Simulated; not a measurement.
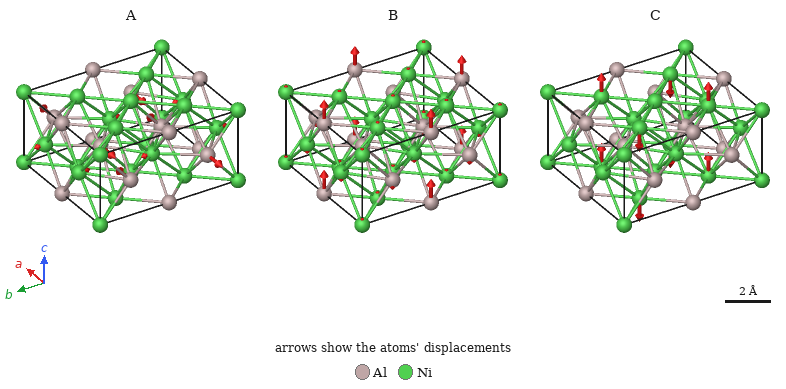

Modes of a crystal of Al3Ni5, space group Cmmm (No. 65), at the zone centre. Displacements are drawn as red arrows; their common scale and sign are arbitrary. A ball-and-stick model of the conventional cell (2 times the calculation's cell), seen from a free direction. Lengths and directions refer to the drawn axes.

All numbers below come from an electronic-structure code, DFT LDA, scalar-relativistic, plane waves, PAW.

The frequencies depend somewhat on the k-mesh and the smearing.

> Give the symmetry species and the selection rules of each.

A is B₁g, Raman-active by symmetry (339 cm⁻¹). B is B₁u, infrared-active by symmetry (415 cm⁻¹). C is A_u, silent by symmetry (neither infrared- nor Raman-active) (187 cm⁻¹). The crystal has a centre of inversion, so no mode is both. In a metal the free carriers screen the infrared response.

Limits of the set-up: an element that often carries a moment was run without spin polarisation.

The LDA phonon run behind this took 5.7 min of wall time on 4 threads of AMD EPYC 9R45 (Zen 5), with a peak memory of 3.4 GiB. The host was shared, so the time is rough. The program was a development build.
